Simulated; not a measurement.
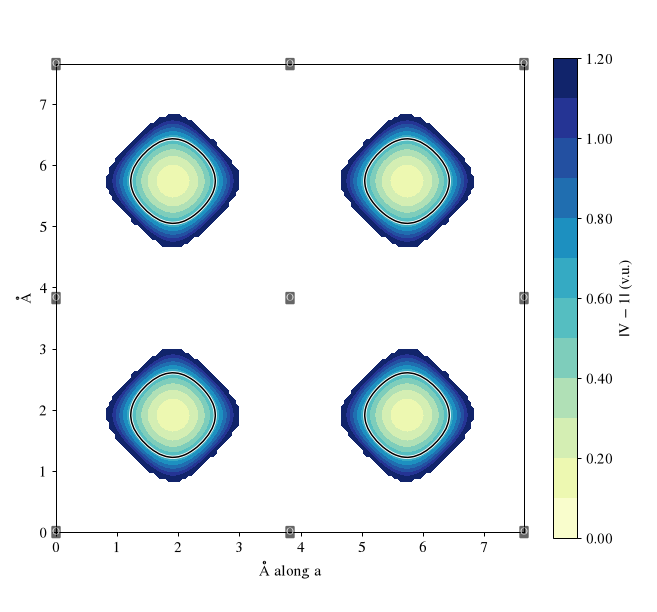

Bond-valence mismatch |V − 1| for Ag+ in WO$_{3}$ (Pm-3m) on the section z = 0.500 (parallel to a and b; the dashed line is one cell); the black line is the 0.6 v.u. contour, and values above the scale's top are cut off.

At each point the valence sum V of an Ag+ ion is computed from the anions within 5 Å (s = exp((R0 − d)/b), R0 fitted to published crystal structures with b = 0.37 Å; R0: Ag+–O 1.824 Å). Points too close to the other cations are excluded (2.3 Å from W). Ag+ is a guest here, not part of the formula. This is an empirical screen for pathways, not an energy calculation.

Origin of the cell: the input geometry of an electronic-structure calculation (not necessarily at equilibrium).

```xyz
4
Lattice="3.8261 0.0000 0.0000 0.0000 3.8261 0.0000 0.0000 0.0000 3.8261" Properties=species:S:1:pos:R:3 pbc="T T T"
W     0.0000    0.0000    0.0000
O     0.0000    0.0000    1.9131
O     0.0000    1.9131    0.0000
O     1.9131    0.0000    0.0000
```

> In the whole crystal, how are the regions below 0.6 v.u. connected?

No path at this level: the regions are isolated pockets that do not connect across cells.

> At which mismatch do paths open?

No path opens below 0.7 v.u. These are grid estimates, good to about 0.1 v.u.

A run of the PBE single point behind this (16 atoms in its input) needed 1.7 s (wall time) on 4 threads of Arm Neoverse V2, with a peak memory of 0.7 GiB. Command: `dft run input.yaml --threads 4 --pin off --max-ram 8192MiB --backend cpu --events-out ev --progress --plain --runs-dir out`. The host was shared, so the time is rough. The program was a development build.
